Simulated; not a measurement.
Consider Li₂O (slab).

The calculation's input:

```
crystal:
  lattice:
    - [6.541729095, 0.0, 0.0]
    - [-3.2708645475, 5.665303581, 0.0]
    - [0.0, 0.0, 22.6766242993]
  atoms:
    - { symbol: Li, position: [0.5, 0.5, 0.3527861949] }
    - { symbol: Li, position: [0.5, 0.0, 0.3527861949] }
    - { symbol: Li, position: [0.0, 0.5, 0.3527861949] }
    - { symbol: Li, position: [0.0, 0.0, 0.3527861949] }
    - { symbol: O, position: [0.3333333333, 0.1666666667, 0.3822289559] }
    - { symbol: O, position: [0.3333333333, 0.6666666667, 0.3822289559] }
    - { symbol: O, position: [0.8333333333, 0.1666666667, 0.3822289559] }
    - { symbol: O, position: [0.8333333333, 0.6666666667, 0.3822289559] }
    - { symbol: Li, position: [0.6666666667, 0.3333333333, 0.4116717169] }
    - { symbol: Li, position: [0.6666666667, 0.8333333333, 0.4116717169] }
    - { symbol: Li, position: [0.1666666667, 0.3333333333, 0.4116717169] }
    - { symbol: Li, position: [0.1666666667, 0.8333333333, 0.4116717169] }
    - { symbol: Li, position: [0.8333333333, 0.6666666667, 0.470557239] }
    - { symbol: Li, position: [0.8333333333, 0.1666666667, 0.470557239] }
    - { symbol: Li, position: [0.3333333333, 0.6666666667, 0.470557239] }
    - { symbol: Li, position: [0.3333333333, 0.1666666667, 0.470557239] }
    - { symbol: O, position: [0.6666666667, 0.3333333333, 0.5] }
    - { symbol: O, position: [0.6666666667, 0.8333333333, 0.5] }
    - { symbol: O, position: [0.1666666667, 0.3333333333, 0.5] }
    - { symbol: O, position: [0.1666666667, 0.8333333333, 0.5] }
    - { symbol: Li, position: [0.0, 0.5, 0.529442761] }
    - { symbol: Li, position: [0.0, 0.0, 0.529442761] }
    - { symbol: Li, position: [0.5, 0.5, 0.529442761] }
    - { symbol: Li, position: [0.5, 0.0, 0.529442761] }
    - { symbol: Li, position: [0.1666666667, 0.8333333333, 0.5883282831] }
    - { symbol: Li, position: [0.1666666667, 0.3333333333, 0.5883282831] }
    - { symbol: Li, position: [0.6666666667, 0.8333333333, 0.5883282831] }
    - { symbol: Li, position: [0.6666666667, 0.3333333333, 0.5883282831] }
    - { symbol: O, position: [0.0, 0.5, 0.6177710441] }
    - { symbol: O, position: [0.0, 0.0, 0.6177710441] }
    - { symbol: O, position: [0.5, 0.5, 0.6177710441] }
    - { symbol: O, position: [0.5, 0.0, 0.6177710441] }
    - { symbol: Li, position: [0.3333333333, 0.6666666667, 0.6472138051] }
    - { symbol: Li, position: [0.3333333333, 0.1666666667, 0.6472138051] }
    - { symbol: Li, position: [0.8333333333, 0.6666666667, 0.6472138051] }
    - { symbol: Li, position: [0.8333333333, 0.1666666667, 0.6472138051] }
basis:
  ecutwfc: 420
kpoints:
  mp_grid: { grid: [3, 3, 1] }
hamiltonian:
  xc: pbe
scf:
  occupations: { method: gaussian, width: 0.05 }
output:
  forces: true
  eigenvalues: true
  write_density: true
  write_potential: true
  elf: true
  volumetric_format: npy
relax:
  adjacent_minimum: "off"
  f_tol: 0.03
  max_steps: 70
  constraints: [{ sites: [0, 1, 2, 3, 4, 5, 6, 7, 8, 9, 10, 11, 12, 13, 14, 15] }]
efield:
  axis: 3
  dipole_correction: true
  ramp_width: 0.04
```

Command:

```sh
dft run input.yaml --threads 4 --pin off --max-ram 10240MiB --backend cpu --events-out ev --progress --plain --runs-dir out
```

The fields are those of the relaxed geometry.

Level of theory: DFT PBE, scalar-relativistic, plane waves, PAW.

> What can the converged valence pseudo-density and electron localisation function tell about the bonding?

Li–O (2.00 Å): ρ is about 0.36 e/Å³ halfway; the ELF peaks at about 0.85 in the valence shell of O, 0.7 Å from its nucleus, and falls to about 0.05 next to Li: a closed-shell, largely ionic contact.

> Metal or insulator at this level of theory?

It is gapped, with a Kohn–Sham gap of 2.7 eV on the k-point mesh, an upper bound to the gap of this method.

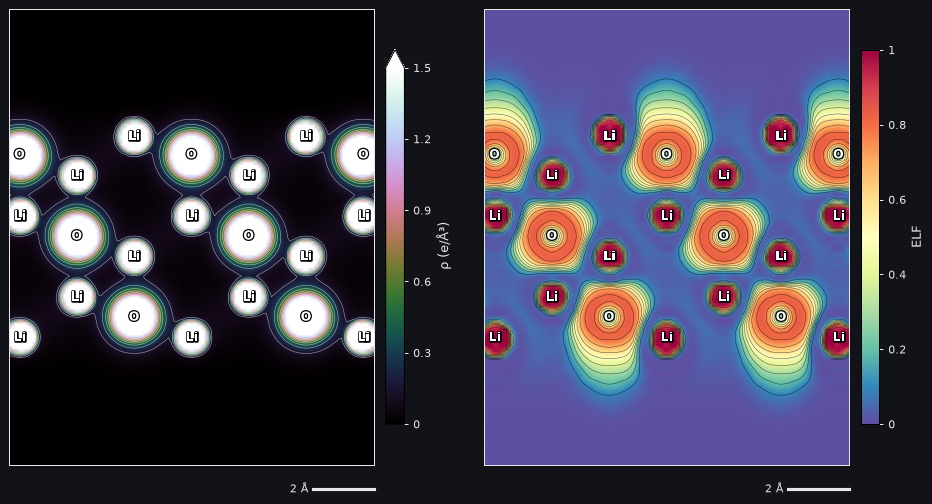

Computed valence pseudo-density and electron localisation function on the (110) plane of the calculation cell, a cut from vacuum to vacuum, in this order. 

In a PAW calculation such maps are meaningful between the atoms, not at the nuclei.

Run time: a run of the PBE relaxation behind this (36 atoms in its input) took 22 s of wall time on 4 threads of Arm Neoverse V2, with a peak memory of 1.4 GiB. The host was shared, and the program was a development build.
